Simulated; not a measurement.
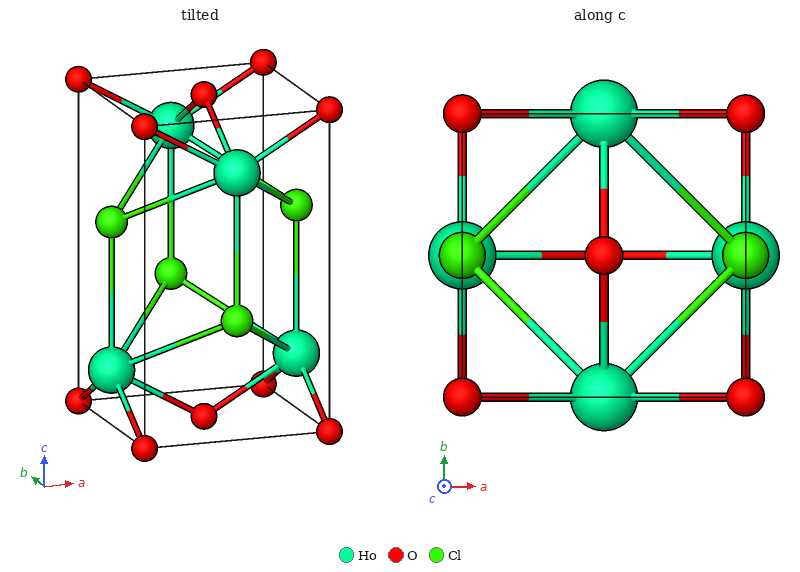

Crystal structure, ball-and-stick style, seen slightly off an axis and along the c axis. Thin lines show the conventional unit cell, with boundary atoms drawn in all their periodic places.

Bond cut-offs: Cl–Ho up to 3.79 Å, Ho–O up to 2.81 Å (cut-off distances).

> Determine the stoichiometry.

HoClO. The cell holds 2 Ho, 2 Cl, 2 O, counting shared atoms by their share.

> Identify the Bravais lattice.

Primitive tetragonal.

> Space group?

P4/nmm (No. 129), with Ho on 2c, O on 2a and Cl on 2c.

> What structure family is shown?

PbFCl type.

> How far does the bonding extend?

The bonds build a three-dimensional framework.

Note that this is a structure as deposited in the Crystallography Open Database, scaled to 97.3 % of the listed volume, and that it hasn't been relaxed. An electronic-structure calculation with the program was run on it.

Cost: the run behind this (6 atoms in its input) took 54 s on 2 threads (processor not recorded). The program was a development build.
